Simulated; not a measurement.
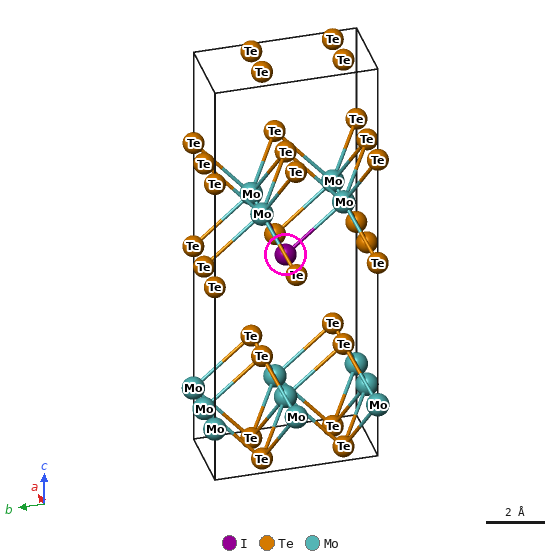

Crystal structure, ball-and-stick style, seen from a general direction. One supercell is framed, with atoms on its boundary repeated. The host is Te₂Mo, in a cell of 24 sites, and the cell carries a charge of +1. A ring marks the defect's site.

> Spot the defect.

Iodine on a tellurium site (a substitutional impurity). It is bonded to three Mo in a trigonal pyramidal arrangement at about 2.7 Å.

The atoms were relaxed in the host's cell with the program, DFT PBE+D3(BJ), scalar-relativistic, plane waves, PAW.

Time and hardware: the PBE+D3(BJ) relaxation behind this needed 4.3 min of wall time on 4 threads of Intel Xeon Platinum 8223CL (Skylake/Cascade Lake). Shared machine; development build.
